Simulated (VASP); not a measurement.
Electronic-structure run, with input and output: GaP (part 2 of 2)

The same run, continued: GaP (F-43m, 2 atoms in the cell); Kohn-Sham DFT of a periodic cell, PBEsol, VASP PAW PBE potentials, recommended, no spin polarisation (VASP 6.6.1); cutoff 520 eV, 8×8×8 k-mesh, Gaussian smearing of 0.03 eV. The structure derives from an entry of the Crystallography Open Database.

Geometry of the input (Å; fractional positions):
```
0.0000  2.7184  2.7184
2.7184  0.0000  2.7184
2.7184  2.7184  0.0000
Ga 0.0000  0.0000  0.0000
P  0.2500  0.2500  0.2500
```

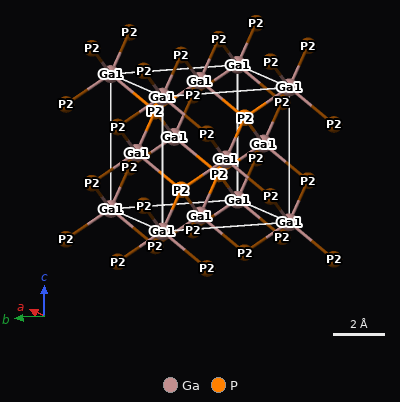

Figure 1. The structure as given in the input (ball-and-stick view of the cell 4 times as large as that of the calculation, set on its symmetry axes, seen at an oblique angle; neighbours outside the cell are drawn fainter; atoms are numbered from 1 in the order of the input).

## Parts of OUTCAR, continued
```
  position of ions in fractional coordinates (direct lattice)
     0.000000000  0.000000000  0.000000000
     0.250000000  0.250000000  0.250000000

  ion indices of the primitive-cell ions
   primitive index   ion index
                 1           1
                 2           2

----------------------------------------------------------------------------------------

 KPOINTS: Automatic mesh

Automatic generation of k-mesh.
 Grid dimensions read from file:
 generate k-points for:    8    8    8

 Generating k-lattice:

  Cartesian coordinates                     Fractional coordinates (reciprocal lattice)
    -0.022991328  0.022991328  0.022991328     0.125000000  0.000000000  0.000000000
     0.022991328 -0.022991328  0.022991328     0.000000000  0.125000000  0.000000000
     0.022991328  0.022991328 -0.022991328     0.000000000  0.000000000  0.125000000

  Length of vectors
     0.039822148  0.039822148  0.039822148

  Shift w.r.t. Gamma in fractional coordinates (k-lattice)
     0.000000000  0.000000000  0.000000000

 Subroutine IBZKPT returns following result:
 ===========================================

 Found     29 irreducible k-points:

 Following reciprocal coordinates:
            Coordinates               Weight
  0.000000  0.000000  0.000000      1.000000
  0.125000  0.000000  0.000000      8.000000
  0.250000  0.000000  0.000000      8.000000
  0.375000  0.000000  0.000000      8.000000
  0.500000  0.000000  0.000000      4.000000
  0.125000  0.125000  0.000000      6.000000
  0.250000  0.125000  0.000000     24.000000
  0.375000  0.125000  0.000000     24.000000
  0.500000  0.125000  0.000000     24.000000
 -0.375000  0.125000  0.000000     24.000000
 -0.250000  0.125000  0.000000     24.000000
 -0.125000  0.125000  0.000000     12.000000
  0.250000  0.250000  0.000000      6.000000
  0.375000  0.250000  0.000000     24.000000
  0.500000  0.250000  0.000000     24.000000
 -0.375000  0.250000  0.000000     24.000000
 -0.250000  0.250000  0.000000     12.000000
  0.375000  0.375000  0.000000      6.000000
  0.500000  0.375000  0.000000     24.000000
 -0.375000  0.375000  0.000000     12.000000
  0.500000  0.500000  0.000000      3.000000
  0.375000  0.250000  0.125000     24.000000
  0.500000  0.250000  0.125000     48.000000
 -0.375000  0.250000  0.125000     24.000000
 [... further k-points ...]
   k-points           NKPTS =     29   k-points in BZ     NKDIM =     29   number of bands    NBANDS=     16
   number of dos      NEDOS =    301   number of ions     NIONS =      2
   total plane-waves  NPLWV =  27000
   dimension x,y,z NGX =    30 NGY =   30 NGZ =   30
   dimension x,y,z NGXF=    60 NGYF=   60 NGZF=   60
   ions per type =               1   1
   NGX,Y,Z   is equivalent  to a cutoff of  12.97, 12.97, 12.97 a.u.
   NGXF,Y,Z  is equivalent  to a cutoff of  25.95, 25.95, 25.95 a.u.
 SYSTEM =  GaP
   PREC   = accura    normal or accurate (medium, high low for compatibility)
   ISTART =      0    job   : 0-new  1-cont  2-samecut
   ICHARG =      2    charge: 1-file 2-atom 10-const
   ISPIN  =      1    spin polarized calculation?
   LNONCOLLINEAR =      F non collinear calculations
   LSORBIT =      F    spin-orbit coupling
   LASPH  =      T    aspherical Exc in radial PAW
   ENCUT  =  520.0 eV  38.22 Ry    6.18 a.u.   7.15  7.15  7.15*2*pi/ulx,y,z
   NELM   =     80;   NELMIN=  2; NELMDL= -5     # of ELM steps
   EDIFF  = 0.1E-05   stopping-criterion for ELM
   LREAL  =      F    real-space projection
   EDIFFG = 0.1E-04   stopping-criterion for IOM
   NSW    =      0    number of steps for IOM
   IBRION =     -1    ionic relax: 0-MD 1-quasi-New 2-CG
   NFREE  =      0    steps in history (QN), initial steepest desc. (CG)
   ISIF   =      2    stress and relaxation
   ISYM   =      2    0-nonsym 1-usesym 2-fastsym
   POTIM  = 0.5000    time-step for ionic-motion
   TEBEG  =    0.0;   TEEND  =   0.0 temperature during run
   PSTRESS=    0.0 pullay stress
   NELECT =      18.0000    total number of electrons
   NUPDOWN=      -1.0000    fix difference up-down
   EMIN   =  10.00;   EMAX   =-10.00  energy-range for DOS
   EFERMI =   0.00;   METHOD = LEGACY
   ISMEAR =     0;   SIGMA  =   0.03  broadening in eV -4-tet -1-fermi 0-gaus
   EFERMI_NEDOS =   21; number of points for ismear=-14 and -15
   IALGO  =     38    algorithm
   IMIX   =      4    mixing-type and parameters
     AMIX     =   0.40;   BMIX     =  1.00
     AMIX_MAG =   1.60;   BMIX_MAG =  1.00
  volume/ion in A,a.u.               =      20.09       135.56
  Fermi-wavevector in a.u.,A,eV,Ry     =   1.252679  2.367220 21.350316  1.569204
  Thomas-Fermi vector in A             =   2.386568
   LORBIT       =      0    0 simple, 1 ext, 2 COOP (PROOUT), +10 PAW based schemes
   GGA     = PS    functional components
   LHFCALC =     F    Hartree Fock is set to
   AEXX    =    0.0000 exact exchange contribution
   IVDW    =     0    specifies the selected vdW correction
   LEPSILON=     F    determine dielectric tensor
   LRPA    =     F    only Hartree local field effects (RPA)
 non-spin polarized calculation
 Gauss-broadening in eV      SIGMA  =   0.03
  energy-cutoff  :      520.00
  volume of cell :       40.18
 maximum number of plane-waves:      1106
 NGX is ok and might be reduce to    30
   NGX = 15   NGY = 15   NGZ = 15

 number of electron      17.9999987 magnetization

 Free energy of the ion-electron system (eV)
  ---------------------------------------------------
  ext. energy  EPLUGINS =         0.00000000
  ---------------------------------------------------
  free energy    TOTEN  =        -9.92109599 eV

  energy without entropy =       -9.92109599  energy(sigma->0) =       -9.92109599

 the core state eigenenergies are
   1-  1s -10219.4834  2s  -1252.8931  2p  -1089.3583  3s   -138.7794  3p    -89.5057

   2-  1s  -2072.9371  2s   -163.1753  2p   -113.6422

 E-fermi :   4.7714     XC(G=0): -10.0554     alpha+bet :-10.9548

 val. band max:        4.6457644587   @ k =   0.0000   0.0000   0.0000
 cond. band min:       6.1467769734   @ k =   0.5000   0.5000   0.0000
 fundamental gap:      1.5010125147
 Fermi energy:         4.7714348069

 k-point     1 :       0.0000    0.0000    0.0000
  band No.  band energies     occupation
      1      -9.9083      2.00000
      2      -9.9083      2.00000
      3      -9.9083      2.00000
      4      -9.8053      2.00000
      5      -9.8053      2.00000
      6      -7.9355      2.00000
      7       4.6458      2.00000
      8       4.6458      2.00000
      9       4.6458      2.00000
     10       6.4581      0.00000
     11       8.4706      0.00000
     12       8.4706      0.00000
     13       8.4706      0.00000
     14      13.2445      0.00000
     15      14.4282      0.00000
     16      14.4282      0.00000

 k-point     2 :       0.1250    0.0000    0.0000
  band No.  band energies     occupation
      1      -9.9228      2.00000
      2      -9.9035      2.00000
      3      -9.9035      2.00000
      4      -9.8053      2.00000
      5      -9.8053      2.00000
      6      -7.7296      2.00000
      7       2.9917      2.00000
      8       4.4094      2.00000
      9       4.4094      2.00000
     10       7.0702      0.00000
     11       8.8278      0.00000
     12       8.8278      0.00000
     13       9.0593      0.00000
     14      13.7663      0.00000
     15      13.7663      0.00000
     16      14.1671      0.00000

 k-point     3 :       0.2500    0.0000    0.0000
  band No.  band energies     occupation
      1      -9.9543      2.00000
      2      -9.8931      2.00000
      3      -9.8931      2.00000
      4      -9.8040      2.00000
      5      -9.8040      2.00000
      6      -7.1458      2.00000
      7       0.7149      2.00000
      8       3.9674      2.00000
      9       3.9674      2.00000
     10       6.7472      0.00000
     11       9.3369      0.00000
     12       9.3369      0.00000
     13      10.9452      0.00000
     14      13.5727      0.00000
     15      13.5727      0.00000
     16      14.3794      0.00000

 k-point     4 :       0.3750    0.0000    0.0000
  band No.  band energies     occupation
      1      -9.9824      2.00000
      2      -9.8852      2.00000
      3      -9.8852      2.00000
      4      -9.8001      2.00000
      5      -9.8001      2.00000
      6      -6.3273      2.00000
      7      -1.2078      2.00000
      8       3.6274      2.00000
      9       3.6274      2.00000
     10       6.3843      0.00000
     11       9.3711      0.00000
     12       9.3711      0.00000
     13      12.5455      0.00000
     14      14.3506      0.00000
     15      14.7919      0.00000
     16      14.7919      0.00000

 k-point     5 :       0.5000    0.0000    0.0000
  band No.  band energies     occupation
      1      -9.9934      2.00000
      2      -9.8827      2.00000
      3      -9.8827      2.00000
      4      -9.7977      2.00000
      5      -9.7977      2.00000
      6      -5.8199      2.00000
      7      -2.0940      2.00000
      8       3.5053      2.00000
      9       3.5053      2.00000
     10       6.2538      0.00000
     11       9.2947      0.00000
     12       9.2947      0.00000
     13      12.7478      0.00000
     14      15.4385      0.00000
     15      16.3377      0.00000
     16      16.3377      0.00000

 [... the levels of 10 k-points are left out ...]

 k-point    16 :      -0.3750    0.2500    0.0000
  band No.  band energies     occupation
      1     -10.0002      2.00000

------------------------ aborting loop because EDIFF is reached ----------------------------------------

  FORCE on cell =-STRESS in cart. coord.  units (eV):
  Direction    XX          YY          ZZ          XY          YZ          ZX
  --------------------------------------------------------------------------------------
  -------------------------------------------------------------------------------------
  Total       -0.0036012     -0.0036012     -0.0036012     -0.0000000      0.0000000      0.0000000
  in kB       -0.1436096     -0.1436096     -0.1436096     -0.0000000      0.0000000      0.0000000
  external PRESSURE =      -0.1436096 kB  Pullay stress =       0.0000000 kB

 VOLUME and BASIS-vectors are now :
 -----------------------------------------------------------------------------
  energy-cutoff  :      520.00
  volume of cell :       40.18
      direct lattice vectors                 reciprocal lattice vectors
     0.000000000  2.718416302  2.718416302    -0.183930622  0.183930622  0.183930622
     2.718416302  0.000000000  2.718416302     0.183930622 -0.183930622  0.183930622
     2.718416302  2.718416302  0.000000000     0.183930622  0.183930622 -0.183930622

 POSITION                                       TOTAL-FORCE (eV/Angst)
 -----------------------------------------------------------------------------------
      0.00000      0.00000      0.00000         0.000000      0.000000      0.000000
      1.35921      1.35921      1.35921        -0.000000     -0.000000     -0.000000
 -----------------------------------------------------------------------------------
    total drift:                                0.000000      0.000000      0.000000

  FREE ENERGIE OF THE ION-ELECTRON SYSTEM (eV)
  ---------------------------------------------------
  free  energy   TOTEN  =        -9.9210959881 eV

  energy  without entropy=       -9.9210959881  energy(sigma->0) =       -9.92109599
```

## CONTCAR
```
GaP
   1.00000000000000
     0.0000000000000000    2.7184163017000000    2.7184163017000000
     2.7184163017000000    0.0000000000000000    2.7184163017000000
     2.7184163017000000    2.7184163017000000    0.0000000000000000
  Ga              P
     1     1
Direct
     0.0000000000000000    0.0000000000000000    0.0000000000000000
     0.2500000000000000    0.2500000000000000    0.2500000000000000

  0.00000000E+00  0.00000000E+00  0.00000000E+00
  0.00000000E+00  0.00000000E+00  0.00000000E+00
```

## Key numbers

| quantity | value |
| --- | --- |
| outcome | converged |
| space group (tolerance 0.01 Å) | F-43m (216) |
| electrons treated | 18 |
| free energy | −9.9211 eV |
| Fermi energy of the self-consistent step | 4.771 eV |
| gap on the k-point mesh | 1.50 eV |
| gap on the band path | 1.45 eV |
| pressure | −0.01 GPa |
| largest force (length of the vector) | under 0.001 eV/Å |
| hardware | 1 thread of AMD EPYC (Zen 3), 64 GiB of memory available, shared host |
| wall time | 81 s |
| peak memory | 0.15 GiB |
